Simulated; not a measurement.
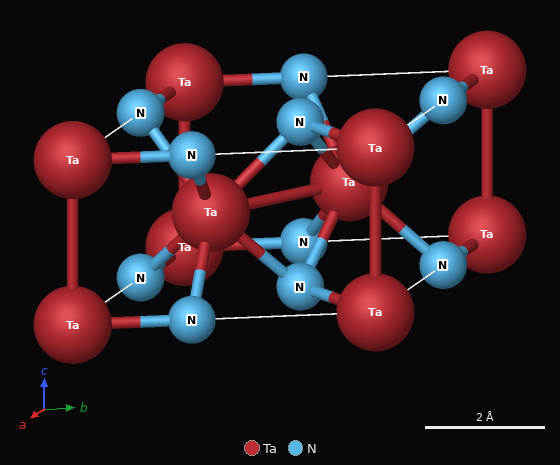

This is solid TaN (set up in P-62m). A ball-and-stick model of the cell of the calculation, seen slightly off an axis.

Level of theory: DFT PBEsol, scalar-relativistic, plane waves, PAW. Settings: plane-wave cutoff 420 eV; k-point mesh 12 × 12 × 12; occupations gaussian; smearing width 0.1 eV; no spin polarisation.

The variant: Uniaxial strain along c, +3.0 %, is applied. The a and b axes and the atoms are relaxed.

The input:
```yaml
crystal:
  lattice:
    - [5.1400789629, 0.0, 0.0]
    - [-2.5700394815, 4.4514389594, 0.0]
    - [0.0, 0.0, 2.9828771958]
  atoms:
    - { symbol: Ta, position: [0.3333333345, 0.6666666652, 0.5] }
    - { symbol: Ta, position: [0.6666666652, 0.3333333345, 0.5] }
    - { symbol: Ta, position: [-6.0e-10, -6.0e-10, 0.0] }
    - { symbol: "N", position: [0.3941618694, -8.0e-10, 0.0] }
    - { symbol: "N", position: [0.6058381324, 0.6058381324, 0.0] }
    - { symbol: "N", position: [-8.0e-10, 0.3941618694, 0.0] }
basis:
  ecutwfc: 420
kpoints:
  mp_grid: { grid: [12, 12, 12] }
hamiltonian:
  xc: pbesol
scf:
  occupations: { method: gaussian, width: 0.1 }
output:
  forces: true
  stress: true
  eigenvalues: true
relax:
  adjacent_minimum: "off"
  f_tol: 0.008
  max_steps: 40
  cell: { stress_tol: 0.015, fix: [c, angles] }
```

Command:
```bash
dft run input.yaml --threads 1 --pin off --max-ram 2560MiB --backend cpu --events-out ev --progress --plain --runs-dir out
```

What does the calculation give for the changed structure?

Answer. It costs 17.9 meV per atom. The pressure goes from 0.0 to −5.6 GPa. The principal stresses (compression positive) are −16.9 GPa along c and none across it. Both are metals. The volume changes by +1.6 %, with a = b 5.179 → 5.145 Å (−0.7 %), c 2.896 → 2.983 Å (+3.0 %). The largest moves relative to the cell, 0.005 Å, are those of N4, N5 and N6. N6 goes along +b. Ta stays in place. Some distances before and after: Ta–Ta 2.896 → 2.983 Å, N–Ta 2.153 → 2.174 Å, Ta–Ta 2.990 → 2.970 Å, N–Ta 2.037 → 2.029 Å. The space group stays P-62m (No. 189).

Drawn alike, the variant:

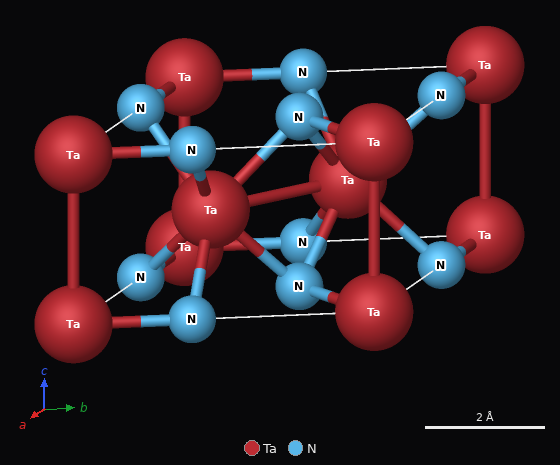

Wall-clock times with 6 atoms in the input, where recorded: PBEsol single point, 23 s on one thread of Arm Neoverse V2; PBEsol cell relaxation, 3.6 min on one thread of Intel Xeon at 2.7 GHz. Each time covers all that its run computed. The hosts were shared with other jobs. The program was a development build.
